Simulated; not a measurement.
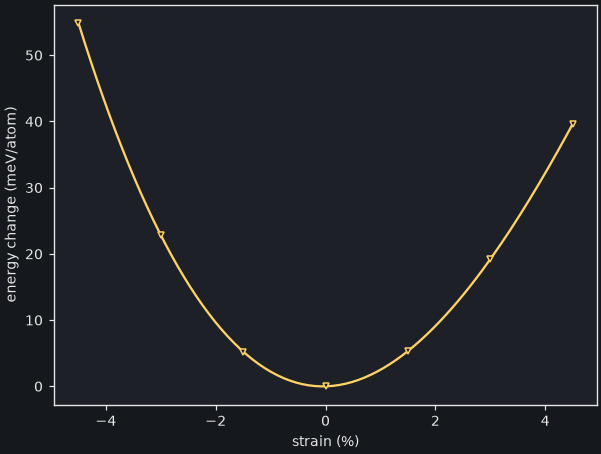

The picture above shows the energy change against strain for HfN, space group Fm-3m (No. 225).

Starting cell:
```xyz
4
Lattice="2.2509 2.2509 0.0000 -2.2509 2.2509 0.0000 0.0000 0.0000 4.5017" Properties=species:S:1:pos:R:3 pbc="T T T"
Hf    0.0000    0.0000    0.0000
Hf    0.0000    2.2509    2.2509
N     0.0000    2.2509    0.0000
N     0.0000    0.0000    2.2509
```

Calculation: energy, stress and cell of a relaxed crystal along a series of strains, atoms and what the cell freedom names relaxed within the symmetry; stress is positive in compression; plane waves with PAW datasets, Γ-centred k mesh; energies extrapolated to zero smearing. Level: PBEsol, no spin polarisation.

- wave cutoff: 420 eV
- k mesh: 16×16×12
- occupations: Gaussian
- smearing width: 0.1 eV
- strain kind: stretch along c with a and b held
- cell freedom: cell held, only c stretched

From this curve and the settings, what does the calculation give for the stress zz, c/a and stress xx at the same points?

The stress zz falls from 37.57 GPa at strain −4.5 % to −21.78 GPa at 4.5 %, and changes sign near 0.0 %. The c/a rises from 1.3506 at strain −4.5 % to 1.4779 at 4.5 %. The stress xx falls from 5.18 GPa at strain −4.5 % to −4.57 GPa at 4.5 %, and changes sign near 0.1 %.

```
strain (%)  stress zz (GPa)     c/a  stress xx (GPa)
      -4.5            37.57  1.3506             5.18
      -3.0            22.88  1.3718             3.34
      -1.5            10.36  1.3930             1.62
       0.0            -0.29  1.4142             0.06
       1.5            -9.18  1.4354            -1.41
       3.0           -16.18  1.4566            -3.00
       4.5           -21.78  1.4779            -4.57
```

Caveats: given cell holds a small stress on this mesh.

Timing: 7 timed runs behind this (PBEsol single point; inputs of 4 atoms) took 44 to 59 s of wall time each (median 49 s), on one thread of Intel Xeon at 2.5 GHz (Skylake/Cascade Lake). Launch command: `dft run input.yaml --threads 1 --pin off --max-ram 2560MiB --backend cpu --events-out ev --progress --plain --runs-dir out`. The hosts were shared, so the times are rough. The program was a development build.
